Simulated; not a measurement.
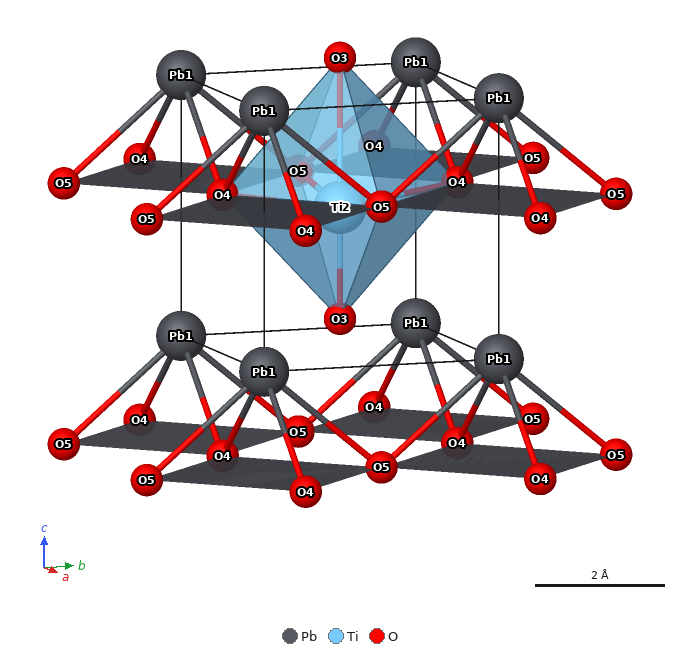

**Figure 1.** The structure (polyhedral view of the cell of the calculation, seen slightly off an axis; polyhedra are completed across the faces of the cell; atoms are numbered from 1 in the order of the input).

**Two runs on TiPbO$_{3}$**

System: TiPbO$_{3}$ (P4mm, 5 atoms in the cell).
Method of the first run: DFT, PBE, plane waves, PAW, no spin polarisation.

The structure derives from an entry of the Crystallography Open Database. Text and figures count atoms from 1; the logs count them from 0 in places.

## Input file, the first run
```yaml
crystal:
  lattice:
    - [3.86317707, 0.0, 0.0]
    - [0.0, 3.86317707, 0.0]
    - [0.0, 0.0, 4.09708713]
  atoms:
    - { symbol: Pb, position: [0.0, 0.0, 0.0] }
    - { symbol: Ti, position: [0.5, 0.5, 0.5368] }
    - { symbol: O, position: [0.5, 0.5, 0.11] }
    - { symbol: O, position: [0.5, 0.0, 0.609] }
    - { symbol: O, position: [0.0, 0.5, 0.609] }
  symmetry: { tolerance: 0.0003 }
kpoints:
  mp_grid: { grid: [5, 5, 5], shift: [0, 0, 0] }
magnetization:
  spin_polarized: false
scf:
  occupations: { method: fermi_dirac, width: 0.0484 }
  eigensolver: { kind: davidson }
hamiltonian:
  pseudopotentials: { kind: paw }
  xc: pbe
basis:
  ecutwfc: 420
output:
  forces: true
  stress: true
  eigenvalues: true
```

Command:
```bash
dft run input.yaml --threads 1 --pin off --max-ram 2560MiB --backend cpu --events-out ev --progress --plain --runs-dir out
```

Hardware: 1 thread of an Arm (aarch64) CPU, shared host.

## Output, shortened to warnings, some set-up lines, iterations and results (the first run)
```
Basis set: ecut = 420 eV, 1197 PW (Γ), exchange–correlation on 54×54×60 points (8 copies of the dense FFT grid, shifted against one another)
Symmetry: 8 space group operations
k-points: 18 of 125 (time reversal used)
Initial density: superposition of atomic densities (neutral atoms: chi_scale 0, normalization atom), corrected by the library's trained network
[...]
SCF iter   1: F=—  HF=-16112.348782 eV  |F-HF|=—  |Δ(HF+E_count)|=         —  Δρ=1.73e-3  dr2=9.93e-4  ethr=1.77e-3  ⟨swp⟩=5.1  Hψ=2019  notcnv=0
SCF iter   2: F=—  HF=-16112.350104 eV  |F-HF|=—  |Δ(HF+E_count)|=   1.32e-3  Δρ=8.25e-4  dr2=2.03e-4  ethr=2.26e-6  ⟨swp⟩=4.1  Hψ=1447  notcnv=0  defer=1
SCF iter   3: F=—  HF=-16112.350339 eV  |F-HF|=—  |Δ(HF+E_count)|=   2.35e-4  Δρ=1.84e-4  dr2=1.38e-5  ethr=3.23e-8  ⟨swp⟩=3.4  Hψ=2020  notcnv=0
SCF iter   4: F=—  HF=-16112.350307 eV  |F-HF|=—  |Δ(HF+E_count)|=   3.18e-5  Δρ=3.83e-5  dr2=9.69e-7  ethr=3.13e-8  ⟨swp⟩=3.4  Hψ=1092  notcnv=0
SCF iter   5: F=-16112.350307 eV  HF=-16112.350307 eV  |F-HF|=7.73e-9  |Δ(HF+E_count)|=   2.02e-7  Δρ=1.24e-5  dr2=8.35e-8  ethr=2.20e-9  ⟨swp⟩=4.4  Hψ=1139  notcnv=0
SCF iter   6: F=-16112.350307 eV  HF=-16112.350307 eV  |F-HF|=3.78e-10  |Δ(HF+E_count)|=   3.48e-8  Δρ=3.04e-6  dr2=7.04e-9  ethr=1.90e-10  ⟨swp⟩=3.3  Hψ=1044  notcnv=0
SCF 1 converged in 6 iterations: F = -16112.350307 eV  dr2 = 7.04e-9
  Residual-converged pass: ⟨swp⟩=3.9  Hψ=1243  notcnv=0  max |occ|·‖R‖ = 6.5e-6 eV (tolerance 6.7e-6 eV)  dr2=7.41e-9  dr2_onsite=7.30e-10  max |Δocc| = 3.9e-15
SCF converged after 6 iterations
Free energy (F): -16112.350307 eV
Harris-Foulkes:  -16112.350307 eV  (|F-HF|=3.78e-10)
Internal energy: -16112.350307 eV  (E = F + TS)
E sigma→0 (E₀):  -16112.350307 eV
Fermi energy:    11.691884 eV
--- Per-component energies (eV) ---
  E_band       = -153.313363
  E_kinetic    = 1090.249719
  E_local      = -2629.011085  (includes V_loc(G=0)·N_el)
  E_nonlocal   = 497.648114
  E_hartree    = 1016.750069
  E_xc         = -543.888011
  E_vxc        = -542.288761  (∫ρ·V_xc dr)
  E_paw        = -11921.893889  (= ΣΔE_a)
  E_vpaw       = -603.419006  (= ΣTr[D̂ρ^β])
  E_aug_tail   = 0.007549  (compensation charges beyond the density's cutoff)
  E_ewald      = -3622.212773
  E_smearing   = -0.000000  (= −TS)
  E_closure    = -0.000000  (closes the sum)
  Σ components = -16112.350307   (vs F -16112.350307, Δ=0.00e0)
--- Forces (eV/Å), atoms counted from 1 ---
  atom   1  Pb    -0.00000000     0.00000000     0.23202935
  atom   2  Ti    -0.00000000     0.00000000     0.38321161
  atom   3  O     -0.00000000     0.00000000    -0.87176145
  atom   4  O     -0.00000000     0.00000000     0.12823792
  atom   5  O      0.00000000     0.00000000     0.12823792
  max |Σ_I F_I| component: 4.47e-5 eV/Å
--- Stress (GPa, compression-positive) ---
       10.507078       0.000000       0.000000
        0.000000      10.507078       0.000000
        0.000000       0.000000      12.088754
  P = ⅓ Tr σ = 11.0343 GPa (110.343 kbar)
```

For the second run the input was changed thus:
```diff
-  eigensolver: { kind: davidson }
+  mixing: { preconditioner: kerker_dos }
+  ecutrho_ratio: 4
```

How does the second run compare with the first run?

The energy doesn't change within 0.01 meV per atom. The SCF takes 7 iterations against 6.

## Output, shortened to warnings, some set-up lines, iterations and results (the second run)
```
Basis set: ecut = 420 eV, 1197 PW (Γ), exchange–correlation on 54×54×60 points (8 copies of the dense FFT grid, shifted against one another)
Symmetry: 8 space group operations
k-points: 18 of 125 (time reversal used)
Initial density: superposition of atomic densities (neutral atoms: chi_scale 0, normalization atom), corrected by the library's trained network
[...]
SCF iter   1: F=—  HF=-16112.349820 eV  |F-HF|=—  |Δ(HF+E_count)|=         —  Δρ=1.80e-3  dr2=1.15e-3  ethr=1.77e-3  ⟨swp⟩=6.4  Hψ=2336  notcnv=0
SCF iter   2: F=—  HF=-16112.350324 eV  |F-HF|=—  |Δ(HF+E_count)|=   5.04e-4  Δρ=1.55e-3  dr2=1.16e-3  ethr=2.62e-6  ⟨swp⟩=2.0  Hψ=960  notcnv=0
SCF iter   3: F=—  HF=-16112.350251 eV  |F-HF|=—  |Δ(HF+E_count)|=   7.31e-5  Δρ=6.60e-4  dr2=1.98e-4  ethr=2.62e-6  ⟨swp⟩=2.0  Hψ=673  notcnv=0
SCF iter   4: F=—  HF=-16112.350319 eV  |F-HF|=—  |Δ(HF+E_count)|=   6.80e-5  Δρ=2.98e-4  dr2=2.77e-5  ethr=4.49e-7  ⟨swp⟩=2.1  Hψ=593  notcnv=0
SCF iter   5: F=—  HF=-16112.350305 eV  |F-HF|=—  |Δ(HF+E_count)|=   1.34e-5  Δρ=1.47e-4  dr2=1.06e-5  ethr=6.29e-8  ⟨swp⟩=2.0  Hψ=771  notcnv=0
SCF iter   6: F=—  HF=-16112.350307 eV  |F-HF|=—  |Δ(HF+E_count)|=   1.25e-6  Δρ=4.26e-5  dr2=4.72e-7  ethr=2.40e-8  ⟨swp⟩=2.0  Hψ=628  notcnv=0
SCF iter   7: F=-16112.350307 eV  HF=-16112.350307 eV  |F-HF|=3.77e-8  |Δ(HF+E_count)|=   5.18e-7  Δρ=9.88e-6  dr2=5.44e-8  ethr=2.27e-10  ⟨swp⟩=7.9  Hψ=2240  notcnv=0
SCF 1 converged in 7 iterations: F = -16112.350307 eV  dr2 = 5.44e-8
SCF converged after 7 iterations
Free energy (F): -16112.350307 eV
Harris-Foulkes:  -16112.350307 eV  (|F-HF|=3.77e-8)
Internal energy: -16112.350307 eV  (E = F + TS)
E sigma→0 (E₀):  -16112.350307 eV
Fermi energy:    11.691886 eV
--- Per-component energies (eV) ---
  E_band       = -153.313098
  E_kinetic    = 1090.251036
  E_local      = -2629.012378  (includes V_loc(G=0)·N_el)
  E_nonlocal   = 497.647976
  E_hartree    = 1016.750338
  E_xc         = -543.888329
  E_vxc        = -542.289175  (∫ρ·V_xc dr)
  E_paw        = -11921.893725  (= ΣΔE_a)
  E_vpaw       = -603.418759  (= ΣTr[D̂ρ^β])
  E_aug_tail   = 0.007549  (compensation charges beyond the density's cutoff)
  E_ewald      = -3622.212773
  E_smearing   = -0.000000  (= −TS)
  E_closure    = 0.000000  (closes the sum)
  Σ components = -16112.350307   (vs F -16112.350307, Δ=0.00e0)
--- Forces (eV/Å), atoms counted from 1 ---
  atom   1  Pb    -0.00000000     0.00000000     0.23204089
  atom   2  Ti    -0.00000000     0.00000000     0.38330485
  atom   3  O     -0.00000000     0.00000000    -0.87182901
  atom   4  O     -0.00000000     0.00000000     0.12823301
  atom   5  O      0.00000000     0.00000000     0.12823301
  max |Σ_I F_I| component: 1.73e-5 eV/Å
--- Stress (GPa, compression-positive) ---
       10.506689       0.000000       0.000000
        0.000000      10.506689       0.000000
        0.000000       0.000000      12.088793
  P = ⅓ Tr σ = 11.0341 GPa (110.341 kbar)
```

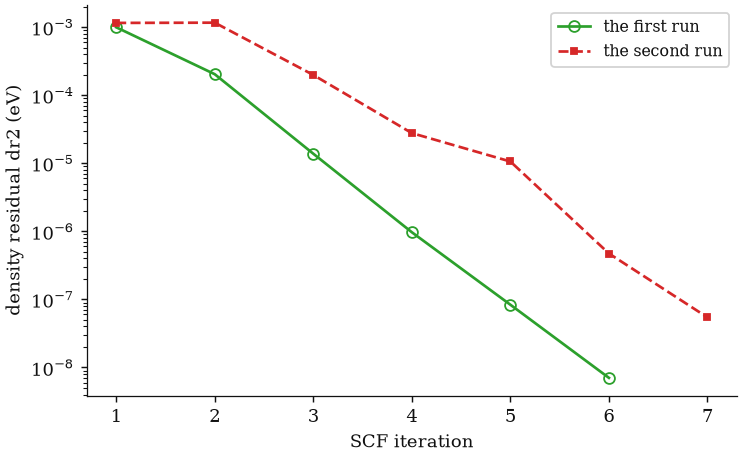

**Figure 2.** Convergence of the two runs: density residual dr2 against the SCF iteration. The first run takes 6 iterations in all, and the second run takes 7.

## The two runs side by side

```csv
quantity,the first run,the second run
outcome,converged,converged
free energy per atom (eV),−3222.4701,−3222.4701
gap on the mesh (eV),2.08,2.08
pressure (GPa),11.03,11.03
largest force (eV/Å),0.872,0.872
SCF iterations,6,7
irreducible k-points,18,18
plane waves at Γ,1197,1197
wall time (shared host),6.4 s,4.3 s
```

For both runs: Spin–orbit coupling is left out, which matters for Pb. The cell is under a pressure of 11.0 GPa at this level, so it is not at its volume of zero pressure.
